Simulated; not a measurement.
Here is a crystal structure:

```cif
data_structure
_symmetry_space_group_name_H-M 'P 1'
_symmetry_Int_Tables_number 1
_cell_length_a 4.1128
_cell_length_b 4.1128
_cell_length_c 6.3560
_cell_angle_alpha 90.000
_cell_angle_beta 90.000
_cell_angle_gamma 120.000
_cell_volume 93.11
loop_
_atom_site_label
_atom_site_type_symbol
_atom_site_fract_x
_atom_site_fract_y
_atom_site_fract_z
_atom_site_occupancy
Zn1 Zn 0.33333 0.66667 0.02297 1
Zn2 Zn 0.66667 0.33333 0.52297 1
Se1 Se 0.33333 0.66667 0.36203 1
Se2 Se 0.66667 0.33333 0.86203 1
```

Q: Give a crystallographic description of this input.

A: The material is ZnSe. The atoms follow space group P6_3mc (No. 186); the Bravais lattice is primitive hexagonal. Among the common structure types it is wurtzite. Counting shared atoms by their share gives 2 Zn, 2 Se, or 4 atoms. The polyhedra are ZnSe4 tetrahedra; they share corners. The coordination shell of Zn holds four Se in a distorted tetrahedral arrangement at 2.16 to 2.59 Å. Se bonds to four Zn in a distorted tetrahedral arrangement at 2.16 to 2.59 Å. The bonds build a three-dimensional framework.

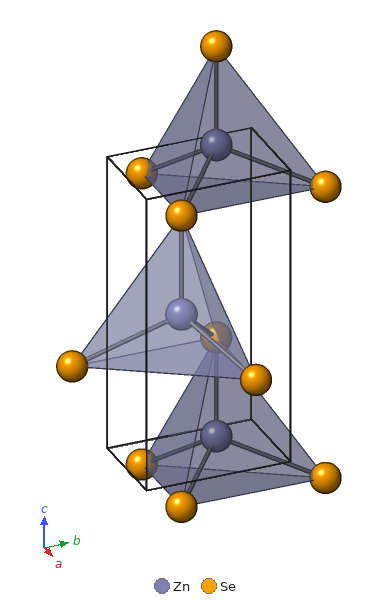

Crystal structure, polyhedral style, seen slightly off an axis. The parallelepiped is the conventional unit cell. Some atoms of the next cells are drawn as well. Colours: zinc blue, selenium orange.

The structure was taken from a structure as deposited in the Crystallography Open Database. The cell was then strained or its atoms displaced on purpose. The program was used for an electronic-structure calculation on it.

At this level of theory the cell isn't at rest (force components up to 3.0 eV/Å), so its distances can differ from those at equilibrium, the more so the softer the solid.

Time and hardware: the r2SCAN single point behind this (4 atoms in its input) took 19 s (wall time) on one thread (processor not recorded). The program was a development build.
